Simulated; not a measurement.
## Run report: In$_{16}$SiSe$_{16}$, single-point calculation (part 2 of 2)

Continued. System: In$_{16}$SiSe$_{16}$ (defect cell, 33 atoms in the cell). Method: DFT PBE, scalar-relativistic, plane waves, PAW, spin-polarised; cutoff 420 eV, 3×3×1 k-mesh, Gaussian smearing of 0.05 eV, collinear spins. The structure derives from an entry of the Crystallography Open Database.

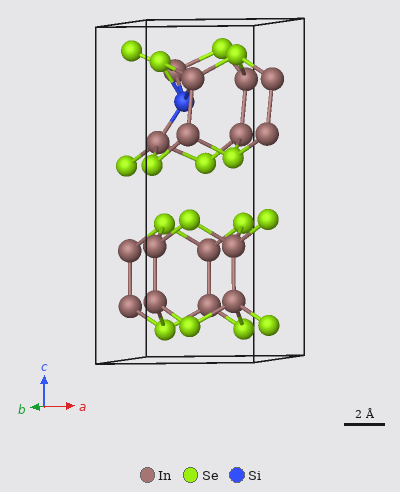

Figure 1. The structure (ball-and-stick view of the cell of the calculation, seen at an oblique angle). An atom can appear more than once, as a periodic image.

Output, continued
```
  k-point 0 ↑: bands = ["-40.5974", "-40.5869", "-40.5766", "-40.5370", "-40.5357", "-40.3368", "-40.3283", "-40.3264", "-40.3249", "-40.3124", "-40.3122", "-40.3030", "-40.3030", "-40.3000", "-40.2996", "-40.2993", "-40.2912", "-40.2860", "-40.2859", "-40.2857", "-40.2855", "-40.2844", "-40.2842", "-40.2830", "-40.2829", "-40.2803", "-40.2792", "-40.2791", "-40.2767", "-40.2765", "-40.2743", "-40.2742", "-40.2738", "-40.2732", "-40.2721", "-40.2715", "-40.2709", "-40.2707", "-40.2630", "-40.2604",
      "-40.2601", "-40.2583", "-40.2579", "-40.2572", "-40.2567", "-40.2563", "-40.2554", "-40.2541", "-40.2508", "-40.2488", "-40.2482", "-40.2471", "-40.2469", "-40.2457", "-40.2448", "-40.2385", "-40.2384", "-40.2371", "-40.2347", "-40.2338", "-40.2317", "-40.2228", "-40.2200", "-40.2122", "-40.2112", "-40.1966", "-40.1809", "-40.1785", "-40.1678", "-40.1646", "-40.1640", "-40.1605", "-40.1335", "-40.1300", "-40.1200", "-40.1138", "-40.1028", "-40.1021", "-40.0850", "-40.0812",
      "-7.7830", "-7.7596", "-7.7488", "-7.7479", "-7.7464", "-7.6908", "-7.6588", "-7.6563", "-7.6532", "-7.6427", "-7.6407", "-7.6337", "-7.6156", "-7.5993", "-7.5988", "-7.5958", "-7.5774", "-7.5716", "-7.5389", "-7.4893", "-7.4692", "-7.4682", "-7.4663", "-7.4662", "-7.4520", "-7.4420", "-7.4414", "-7.4393", "-7.4314", "-7.4213", "-7.4091", "-7.4046", "-7.3989", "-7.3966", "-7.3929", "-7.3815", "-7.3771", "-7.3735", "-7.3643", "-7.3621",
      "-7.3452", "-7.3379", "-7.3310", "-7.3202", "-7.3171", "-7.3106", "-7.3045", "-7.2969", "-7.2948", "-7.2926", "-7.2884", "-7.2862", "-7.2760", "-7.2659", "-7.2642", "-7.2626", "-7.2542", "-7.2529", "-7.2494", "-7.2424", "-7.2262", "-7.2147", "-7.2084", "-7.2060", "-7.2022", "-7.1717", "-7.1681", "-7.1665", "-7.1659", "-7.1640", "-7.1529", "-7.1478", "-7.0967", "-7.0680", "-7.0598", "-7.0540", "-7.0424", "-7.0369", "-6.9938", "-6.9928",
      "-6.3238", "-6.1757", "-6.0490", "-5.8458", "-5.3981", "-5.1510", "-5.1119", "-5.0819", "-5.0607", "-5.0408", "-5.0195", "-5.0087", "-4.9557", "-4.9312", "-4.8911", "-4.8465", "-0.6781", "0.6666", "0.7325", "0.7890", "0.8238", "0.8405", "0.9015", "1.1212", "1.2440", "1.4268", "1.4837", "1.6008", "1.6143", "1.6975", "2.4868", "2.7301", "3.3792", "3.5157", "3.6062", "3.7167", "4.0127", "4.0658", "4.1901", "4.3096",
      "4.3863", "4.5299", "4.5614", "4.6172", "4.6653", "4.7643", "4.7797", "4.7998", "4.8570", "4.9146", "4.9516", "4.9690", "5.0286", "5.1048", "5.1135", "5.1710", "5.2265", "5.2599", "5.3786", "5.4538", "5.5962", "5.6350", "5.6645", "5.7368", "5.7625", "5.8338", "5.8544", "5.8832", "5.9621", "6.0205", "6.0934", "6.4379", "6.5523", "7.1246", "7.5359", "7.9546", "8.1798", "8.2835", "8.3857", "8.4082",
      "8.7021", "8.7231", "8.8315", "8.8665", "8.9287", "8.9779", "9.0604"]
  k-point 1 ↑: bands = ["-40.5974", "-40.5869", "-40.5766", "-40.5370", "-40.5357", "-40.3368", "-40.3283", "-40.3264", "-40.3249", "-40.3124", "-40.3122", "-40.3030", "-40.3030", "-40.3000", "-40.2996", "-40.2993", "-40.2912", "-40.2860", "-40.2859", "-40.2857", "-40.2855", "-40.2844", "-40.2842", "-40.2830", "-40.2829", "-40.2803", "-40.2792", "-40.2791", "-40.2767", "-40.2765", "-40.2743", "-40.2742", "-40.2738", "-40.2732", "-40.2721", "-40.2715", "-40.2709", "-40.2707", "-40.2630", "-40.2604",
      "-40.2601", "-40.2583", "-40.2579", "-40.2572", "-40.2567", "-40.2563", "-40.2554", "-40.2541", "-40.2508", "-40.2488", "-40.2482", "-40.2471", "-40.2469", "-40.2457", "-40.2448", "-40.2385", "-40.2384", "-40.2371", "-40.2347", "-40.2338", "-40.2317", "-40.2228", "-40.2200", "-40.2122", "-40.2112", "-40.1966", "-40.1809", "-40.1785", "-40.1678", "-40.1646", "-40.1640", "-40.1605", "-40.1335", "-40.1300", "-40.1200", "-40.1138", "-40.1028", "-40.1021", "-40.0850", "-40.0812",
      "-7.7628", "-7.7457", "-7.7367", "-7.7232", "-7.7070", "-7.6819", "-7.6609", "-7.6536", "-7.6453", "-7.6333", "-7.6302", "-7.6004", "-7.5994", "-7.5959", "-7.5876", "-7.5850", "-7.5743", "-7.5728", "-7.5409", "-7.5348", "-7.5085", "-7.4853", "-7.4746", "-7.4674", "-7.4663", "-7.4614", "-7.4596", "-7.4522", "-7.4440", "-7.4405", "-7.4273", "-7.4199", "-7.4066", "-7.3951", "-7.3910", "-7.3804", "-7.3778", "-7.3692", "-7.3644", "-7.3620",
      "-7.3507", "-7.3333", "-7.3315", "-7.3287", "-7.3247", "-7.3190", "-7.3169", "-7.3068", "-7.3052", "-7.3021", "-7.2993", "-7.2938", "-7.2831", "-7.2779", "-7.2612", "-7.2550", "-7.2540", "-7.2506", "-7.2446", "-7.2378", "-7.2302", "-7.2238", "-7.2170", "-7.2138", "-7.2066", "-7.1906", "-7.1781", "-7.1768", "-7.1668", "-7.1531", "-7.1144", "-7.1027", "-7.0967", "-7.0739", "-7.0639", "-7.0582", "-7.0532", "-7.0437", "-6.9985", "-6.9968",
      "-6.1093", "-5.9374", "-5.8454", "-5.6278", "-5.5132", "-5.3994", "-5.3020", "-5.1967", "-5.1517", "-5.1273", "-5.0812", "-5.0415", "-5.0229", "-4.9423", "-4.9092", "-4.8881", "-0.6014", "0.7313", "0.8636", "0.9229", "1.0071", "1.0425", "1.1142", "1.1872", "1.6192", "1.6545", "1.8213", "1.8599", "1.9919", "2.2682", "2.5323", "2.8370", "3.1707", "3.3422", "3.4860", "3.5926", "3.7044", "3.7929", "3.8568", "3.9773",
      "4.0722", "4.1742", "4.2529", "4.2762", "4.3662", "4.3995", "4.4524", "4.4790", "4.5534", "4.6424", "4.7115", "4.7950", "4.8755", "4.9345", "5.0270", "5.1087", "5.1856", "5.2251", "5.2779", "5.3134", "5.3958", "5.4196", "5.4921", "5.5366", "5.6060", "5.6664", "5.8151", "5.8592", "5.9282", "5.9978", "6.0528", "6.5232", "6.6850", "6.9627", "8.1654", "8.5383", "8.6268", "8.7402", "8.8222", "8.9759",
      "9.0556", "9.1009", "9.1354", "9.2100", "9.2992", "9.3753", "9.5358"]
  k-point 2 ↑: bands = ["-40.5974", "-40.5869", "-40.5766", "-40.5370", "-40.5357", "-40.3368", "-40.3283", "-40.3264", "-40.3249", "-40.3124", "-40.3122", "-40.3030", "-40.3030", "-40.3000", "-40.2996", "-40.2993", "-40.2912", "-40.2860", "-40.2859", "-40.2857", "-40.2855", "-40.2844", "-40.2842", "-40.2830", "-40.2829", "-40.2803", "-40.2792", "-40.2791", "-40.2767", "-40.2765", "-40.2743", "-40.2742", "-40.2738", "-40.2732", "-40.2721", "-40.2715", "-40.2709", "-40.2707", "-40.2630", "-40.2604",
      "-40.2601", "-40.2583", "-40.2579", "-40.2572", "-40.2567", "-40.2563", "-40.2554", "-40.2541", "-40.2508", "-40.2488", "-40.2482", "-40.2471", "-40.2469", "-40.2457", "-40.2448", "-40.2385", "-40.2384", "-40.2371", "-40.2347", "-40.2338", "-40.2317", "-40.2228", "-40.2200", "-40.2122", "-40.2112", "-40.1966", "-40.1809", "-40.1785", "-40.1678", "-40.1646", "-40.1640", "-40.1605", "-40.1335", "-40.1300", "-40.1200", "-40.1138", "-40.1028", "-40.1021", "-40.0850", "-40.0812",
      "-7.7564", "-7.7457", "-7.7364", "-7.7285", "-7.7078", "-7.6813", "-7.6537", "-7.6494", "-7.6454", "-7.6353", "-7.6300", "-7.6123", "-7.6017", "-7.5991", "-7.5936", "-7.5814", "-7.5732", "-7.5658", "-7.5571", "-7.5348", "-7.5302", "-7.4824", "-7.4751", "-7.4670", "-7.4640", "-7.4597", "-7.4539", "-7.4408", "-7.4361", "-7.4273", "-7.4193", "-7.4096", "-7.3987", "-7.3954", "-7.3910", "-7.3905", "-7.3840", "-7.3813", "-7.3700", "-7.3585",
      "-7.3545", "-7.3495", "-7.3316", "-7.3286", "-7.3247", "-7.3162", "-7.3076", "-7.3052", "-7.3036", "-7.3032", "-7.2979", "-7.2967", "-7.2798", "-7.2721", "-7.2584", "-7.2543", "-7.2533", "-7.2505", "-7.2444", "-7.2377", "-7.2309", "-7.2292", "-7.2254", "-7.2136", "-7.2062", "-7.1894", "-7.1785", "-7.1678", "-7.1668", "-7.1568", "-7.1154", "-7.1026", "-7.0950", "-7.0722", "-7.0673", "-7.0568", "-7.0544", "-7.0425", "-6.9986", "-6.9962",
      "-6.0986", "-5.9333", "-5.8333", "-5.6373", "-5.5163", "-5.3901", "-5.3409", "-5.2157", "-5.1508", "-5.1123", "-5.0815", "-5.0427", "-5.0146", "-4.9756", "-4.9043", "-4.8557", "-0.5847", "0.7738", "0.8501", "0.9589", "1.0014", "1.0598", "1.1327", "1.2017", "1.6178", "1.6691", "1.8112", "1.8603", "1.9703", "2.2568", "2.4371", "2.7995", "3.1699", "3.2862", "3.5173", "3.6264", "3.6882", "3.7846", "3.8907", "3.9411",
      "4.0772", "4.1603", "4.2110", "4.2823", "4.3235", "4.3883", "4.4545", "4.5259", "4.5654", "4.6264", "4.6768", "4.7522", "4.7854", "4.9373", "4.9933", "5.1006", "5.2010", "5.2526", "5.3094", "5.3561", "5.3976", "5.4301", "5.5111", "5.5442", "5.6178", "5.7026", "5.8123", "5.8753", "5.9237", "5.9957", "6.0381", "6.5732", "6.7753", "6.9518", "8.4035", "8.5616", "8.6933", "8.7499", "8.8574", "8.9232",
      "9.0177", "9.1099", "9.1508", "9.2208", "9.2583", "9.3839", "9.4828"]
  k-point 4 ↓: bands = ["-40.5974", "-40.5869", "-40.5766", "-40.5370", "-40.5357", "-40.3368", "-40.3283", "-40.3264", "-40.3249", "-40.3124", "-40.3122", "-40.3030", "-40.3030", "-40.3000", "-40.2996", "-40.2993", "-40.2912", "-40.2860", "-40.2859", "-40.2857", "-40.2855", "-40.2844", "-40.2842", "-40.2830", "-40.2829", "-40.2803", "-40.2792", "-40.2791", "-40.2767", "-40.2765", "-40.2743", "-40.2742", "-40.2738", "-40.2732", "-40.2721", "-40.2715", "-40.2709", "-40.2707", "-40.2630", "-40.2604",
      "-40.2601", "-40.2583", "-40.2579", "-40.2572", "-40.2567", "-40.2563", "-40.2554", "-40.2541", "-40.2508", "-40.2488", "-40.2482", "-40.2471", "-40.2469", "-40.2457", "-40.2448", "-40.2385", "-40.2384", "-40.2371", "-40.2347", "-40.2338", "-40.2317", "-40.2228", "-40.2199", "-40.2122", "-40.2112", "-40.1966", "-40.1809", "-40.1785", "-40.1678", "-40.1646", "-40.1640", "-40.1605", "-40.1335", "-40.1300", "-40.1200", "-40.1138", "-40.1028", "-40.1021", "-40.0850", "-40.0812",
      "-7.7635", "-7.7454", "-7.7372", "-7.7292", "-7.7074", "-7.6714", "-7.6538", "-7.6503", "-7.6439", "-7.6349", "-7.6277", "-7.6116", "-7.6003", "-7.5988", "-7.5946", "-7.5922", "-7.5735", "-7.5674", "-7.5478", "-7.5350", "-7.5270", "-7.4812", "-7.4754", "-7.4674", "-7.4654", "-7.4627", "-7.4607", "-7.4412", "-7.4368", "-7.4301", "-7.4154", "-7.4085", "-7.4027", "-7.3948", "-7.3885", "-7.3845", "-7.3840", "-7.3833", "-7.3715", "-7.3579",
      "-7.3522", "-7.3485", "-7.3314", "-7.3257", "-7.3252", "-7.3186", "-7.3078", "-7.3048", "-7.3033", "-7.3018", "-7.2998", "-7.2957", "-7.2775", "-7.2736", "-7.2652", "-7.2539", "-7.2517", "-7.2468", "-7.2439", "-7.2419", "-7.2340", "-7.2328", "-7.2261", "-7.2132", "-7.2027", "-7.1870", "-7.1782", "-7.1705", "-7.1681", "-7.1475", "-7.1127", "-7.1024", "-7.0991", "-7.0762", "-7.0651", "-7.0569", "-7.0542", "-7.0396", "-6.9992", "-6.9961",
      "-6.1044", "-5.9330", "-5.8351", "-5.6314", "-5.5211", "-5.3958", "-5.3386", "-5.2346", "-5.1545", "-5.1157", "-5.0722", "-5.0425", "-5.0076", "-4.9540", "-4.9170", "-4.8458", "-0.6151", "0.7481", "0.8979", "0.9592", "0.9856", "1.0638", "1.1566", "1.2051", "1.5449", "1.6727", "1.8118", "1.8708", "1.9623", "2.2743", "2.6010", "2.7764", "3.1430", "3.3921", "3.4697", "3.6235", "3.6749", "3.7777", "3.8344", "4.0144",
      "4.0671", "4.1084", "4.1890", "4.2622", "4.3218", "4.3868", "4.4560", "4.5064", "4.5686", "4.6101", "4.6411", "4.7537", "4.8171", "4.9459", "5.0500", "5.1074", "5.1491", "5.2500", "5.2990", "5.3302", "5.4084", "5.4593", "5.4927", "5.5492", "5.6457", "5.6948", "5.7765", "5.8173", "5.9217", "5.9739", "6.1418", "6.5859", "6.7302", "6.9535", "8.1600", "8.5679", "8.6840", "8.7753", "8.8247", "9.0087",
      "9.0699", "9.1297", "9.1577", "9.2121", "9.3642", "9.4143", "9.4736"]
--- Löwdin populations: 33 sites ---
  site symbol       q [e]    m [muB]
     0     In     12.7627     0.0000
     1     In     12.7617     0.0000
     2     In     12.7730     0.0000
     3     In     12.7636     0.0000
     4     In     12.7455     0.0000
     5     In     12.7175     0.0000
     6     In     12.7520     0.0000
     7     In     12.7598     0.0000
     8     In     12.7641     0.0000
     9     In     12.7623     0.0000
    10     In     12.7728     0.0000
    11     In     12.7619     0.0000
    12     In     12.7801     0.0000
    13     In     12.6962     0.0000
    14     In     12.7815     0.0000
    15     In     12.7714     0.0000
    16     Se     16.1924    -0.0000
    17     Se     16.1841     0.0000
    18     Se     16.1851     0.0000
    19     Se     16.1915    -0.0000
    20     Se     16.1841    -0.0000
    21     Se     16.1921    -0.0000
    22     Se     16.1833    -0.0000
    23     Se     16.1843     0.0000
    24     Se     16.0929     0.0000
    25     Se     16.1723     0.0000
    26     Se     16.1883     0.0000
    27     Se     16.1848    -0.0000
    28     Se     16.1762    -0.0000
    29     Se     16.1803    -0.0000
    30     Se     16.1752    -0.0000
    31     Se     16.1751    -0.0000
    32     Si      4.1134    -0.0000
  spilling = 0.001963 (of n_electrons = 468.000000)
--- Band densities, each state counted as filled ---
  window                                       electrons  max residual (eV)  cut levels
  e_range: [-0.81, -0.2]             2.666667 + 2.666667             3.8e-6           0
  e_range: [0.2, 0.81]               0.222222 + 0.222222             2.3e-6           0
```

The run behind this (33 atoms in its input, 2 SCF iterations) took 5.4 min on 4 threads of Arm Neoverse V1, with a peak memory of 5.8 GiB. The command was `dft run input.yaml --threads 4 --pin off --max-ram 10240MiB --backend cpu --events-out ev --progress --plain --runs-dir out`. The host was shared with other jobs. The program was a development build.
